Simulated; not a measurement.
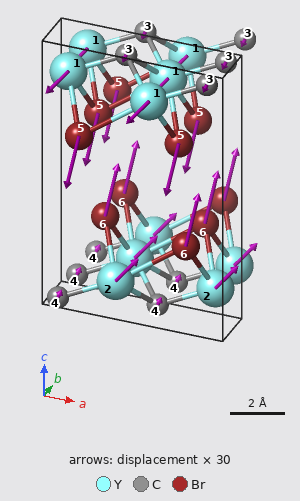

This is a relaxation of crystalline YCBr (set up in C2/m). The starting structure is drawn; purple arrows show the displacements (the part carried along by the change of the cell is left out), magnified 30 times.

The picture is a ball-and-stick view of the conventional cell (2 times the calculation's cell), repeated 1 × 2 × 1 with one cell outlined, seen slightly off an axis. Lengths and directions refer to the drawn axes.

Method: DFT PBE+D3(BJ), scalar-relativistic, plane waves, PAW.

The input:
```yaml
crystal:
  lattice:
    - [3.4935526974, -1.89439051, 0.0]
    - [3.4935526974, 1.89439051, 0.0]
    - [-1.6526280401, 0.0, 10.0153380938]
  atoms:
    - { symbol: "Y", position: [0.59294779, 0.59294779, 0.85460996] }
    - { symbol: "Y", position: [0.40705221, 0.40705221, 0.14539004] }
    - { symbol: C, position: [0.91254613, 0.91254613, 0.96217407] }
    - { symbol: C, position: [0.08745387, 0.08745387, 0.03782593] }
    - { symbol: Br, position: [0.2039988, 0.2039988, 0.66713277] }
    - { symbol: Br, position: [0.7960012, 0.7960012, 0.33286723] }
basis:
  ecutwfc: 420
kpoints:
  mp_grid: { grid: [10, 10, 4] }
hamiltonian:
  xc: pbe
  dispersion: d3bj
scf:
  occupations: { method: gaussian, width: 0.1 }
output:
  forces: true
  stress: true
  eigenvalues: true
relax:
  adjacent_minimum: "off"
  f_tol: 0.02
  max_steps: 70
  cell: { stress_tol: 0.1 }
```

Command:
```bash
dft run input.yaml --threads 2 --pin off --max-ram 5120MiB --backend cpu --events-out ev --progress --plain --runs-dir out
```

**Atoms of which element are displaced furthest, and by how much?**

Bromine: up to 0.071 Å, against 0.042 Å for yttrium.

**Describe the change and its energy.**

The largest moves relative to the cell, 0.071 Å, are those of Br5 and Br6. Br5 goes along [−1 0 −3]. Largest moves by element: Br 0.071 Å, Y 0.042 Å, C 0.011 Å. Cell: a 6.987 → 6.914 Å (−1.0 %), b 3.789 → 3.754 Å (−0.9 %), c 10.151 → 9.953 Å (−1.9 %), β 99.4° → 99.5°. Volume −3.9 %. Among the contacts that change: Y1–Br5 3.053 → 3.016 Å, Y1–C3 2.611 → 2.581 Å, Y1–Y2 3.413 → 3.391 Å, Y1–C4 2.659 → 2.650 Å. The space group stays C2/m (No. 12). The energy falls by 3.1 meV per atom in 4 accepted moves (6 points after the start). The largest force component goes from 0.067 to 0.007 eV/Å. Pressure: −1.22 GPa at the start and −0.04 GPa at the end. The line search rejected the trial step at point 4 of the run. The SCF was repeated once at an unchanged geometry on a basis and grid sized afresh for the cell, which shifted the energy by 0.4 meV per atom at most. Cost: 68 s on 2 threads of Arm Neoverse V2, with other jobs on the host, peak memory 0.63 GiB.
